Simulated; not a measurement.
## Single-point calculation of Ba$_{8}$Ti$_{8}$CO$_{23}$ (charge −1) (part 3 of 3)

Continued. System: Ba$_{8}$Ti$_{8}$CO$_{23}$ (defect cell, 40 atoms in the cell, total charge −1). Method: DFT PBE, scalar-relativistic, plane waves, PAW, spin-polarised; cutoff 420 eV, 3×3×3 k-mesh, Gaussian smearing of 0.05 eV, collinear spins. The structure derives from an entry of the Crystallography Open Database.

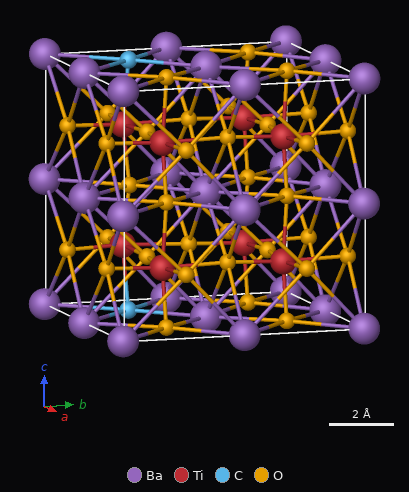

**Figure 1.** The input geometry (ball-and-stick view of the cell of the calculation, seen slightly off an axis). An atom can appear more than once, as a periodic image.

Input file
```yaml
crystal:
  lattice:
    - [5.654733, 3.264762, 4.636787]
    - [-5.654733, 3.264762, 4.636787]
    - [0.0, -6.529523, 4.636787]
  atoms:
    - { symbol: Ba, position: [-0.0033183877, -0.0028044968, 0.0008542563] }
    - { symbol: Ba, position: [-0.0040149599, -0.003509539, 0.5010278822] }
    - { symbol: Ba, position: [-0.0035450533, 0.5011977833, 0.0003748476], spin: 0.2 }
    - { symbol: Ba, position: [-0.0026535236, 0.5003871902, 0.5004981544] }
    - { symbol: Ba, position: [0.5006889036, -0.0030400468, 0.0003617706], spin: 0.2 }
    - { symbol: Ba, position: [0.4998776472, -0.0021408666, 0.5004915026] }
    - { symbol: Ba, position: [0.5014280079, 0.5019403787, 3.4154e-05], spin: 0.2 }
    - { symbol: Ba, position: [0.4996227419, 0.5001327608, 0.500086901] }
    - { symbol: Ti, position: [0.2406981216, 0.2412248546, 0.2623462597], spin: 0.2 }
    - { symbol: Ti, position: [0.2406355321, 0.2411497993, 0.7431981898], spin: 0.2 }
    - { symbol: Ti, position: [0.2423993141, 0.7425237842, 0.2446217502] }
    - { symbol: Ti, position: [0.2424389489, 0.7424063208, 0.7447031039] }
    - { symbol: Ti, position: [0.7420011285, 0.2429004471, 0.244611221] }
    - { symbol: Ti, position: [0.7418890421, 0.2429488181, 0.7446898042] }
    - { symbol: Ti, position: [0.7429097834, 0.7434129382, 0.2451858915] }
    - { symbol: Ti, position: [0.7429673313, 0.7434688851, 0.744407424] }
    - { symbol: C, position: [0.2583685631, 0.2589080808, 0.003209332], spin: 0.9 }
    - { symbol: O, position: [0.2614932521, 0.2620609799, 0.5031507689] }
    - { symbol: O, position: [0.2543399915, 0.7562763745, 0.0074815468] }
    - { symbol: O, position: [0.2540475797, 0.75591768, 0.5076388125] }
    - { symbol: O, position: [0.7557446052, 0.2548649655, 0.0074954408] }
    - { symbol: O, position: [0.7554081984, 0.2545663203, 0.5076477843] }
    - { symbol: O, position: [0.7542441246, 0.7547525257, 0.0082724211] }
    - { symbol: O, position: [0.7545736718, 0.7550908283, 0.5080993411] }
    - { symbol: O, position: [0.0071651281, 0.2545880895, 0.2556504412], spin: 0.2 }
    - { symbol: O, position: [0.0072152686, 0.2545686715, 0.7522457616], spin: 0.2 }
    - { symbol: O, position: [0.0067427091, 0.7551550972, 0.2550659121] }
    - { symbol: O, position: [0.0066650641, 0.7550891631, 0.7552775845] }
    - { symbol: O, position: [0.5099361836, 0.2544475393, 0.2546418416], spin: 0.2 }
    - { symbol: O, position: [0.509689631, 0.2544587182, 0.7530988899] }
    - { symbol: O, position: [0.5081081051, 0.7551424917, 0.2551577723] }
    - { symbol: O, position: [0.5081030817, 0.7550872296, 0.7551306263] }
    - { symbol: O, position: [0.2540633431, 0.0077036262, 0.2556660712], spin: 0.2 }
    - { symbol: O, position: [0.2540463096, 0.0077383517, 0.7522234357], spin: 0.2 }
    - { symbol: O, position: [0.2539273632, 0.510471358, 0.2546165922], spin: 0.2 }
    - { symbol: O, position: [0.2539468778, 0.5102387341, 0.7531036352] }
    - { symbol: O, position: [0.7546207381, 0.0072647632, 0.2550736263] }
    - { symbol: O, position: [0.7545671953, 0.0071991443, 0.7552817535] }
    - { symbol: O, position: [0.7546139913, 0.5086314122, 0.255173378] }
    - { symbol: O, position: [0.7545553561, 0.5086083577, 0.7551285469] }
magnetization:
  spin_polarized: true
total_charge: -1
basis:
  ecutwfc: 420
  fft_grid_basis: typed
kpoints:
  mp_grid: { grid: [3, 3, 3] }
hamiltonian:
  xc: pbe
  pseudopotentials: { kind: paw }
scf:
  occupations: { method: gaussian, width: 0.05 }
output:
  forces: true
  stress: false
  eigenvalues: true
  bader: true
  write_density: true
  volumetric_format: npy
  populations: true
```

Run as:
```bash
dft run input.yaml --threads 4 --pin off --max-ram 10240MiB --backend cpu --events-out ev --progress --plain --runs-dir out
```

Summary

| quantity | value |
| --- | --- |
| outcome | converged |
| electrons treated | 319 |
| free energy | −80942.0662 eV |
| Fermi energy | 12.516 eV |
| gap on the k-point mesh | 0.05 eV |
| net moment of the cell | 1.04 μB |
| integrated absolute moment | 1.21 μB |
| largest force (length of the vector) | 2.038 eV/Å |
| hardware | 4 threads of Arm Neoverse N1, 98 GiB of memory available, shared host |
| wall time | 13 min (CPU time 52 min) |
| peak memory | 3.5 GiB |

The cell is charged and computed with a neutralising background, so its energy and pressure depend on the cell and aren't those of a real crystal.
